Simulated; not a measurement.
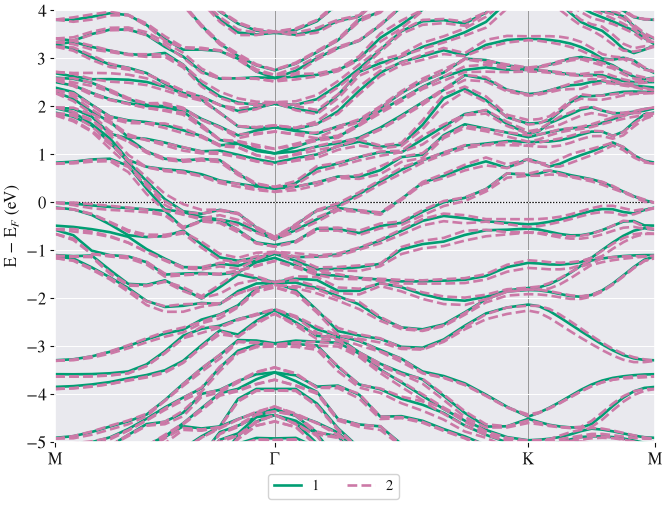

Band structures of a (001) slab cut from B$_{5}$W$_{2}$ (R-3m), ended by B above and W below, 14 atoms in the cell, by two methods on the same cell. Each is counted from its own Fermi level.

Question: Which curve is which? The methods: PBE, PBE+SOC.

Answer: 1 is PBE; 2 is PBE+SOC. PBE gives a metal and PBE+SOC gives a metal. Spin-orbit coupling splits levels that are degenerate without it.

Settings. PBE: DFT PBE, scalar-relativistic, plane waves, PAW, no spin polarisation, 12×12×1 k mesh, 420 eV cutoff, Gaussian smearing of 0.1 eV. PBE+SOC: DFT PBE, spin-orbit coupling, plane waves, PAW, 12×12×1 k mesh, 420 eV cutoff.

Run times: of two timed runs behind this (inputs of 14 atoms), the shorter took 83 s of wall time and the longer 13 min, on 2 threads of Arm Neoverse V1. The hosts were shared with other jobs. The program was a development build.
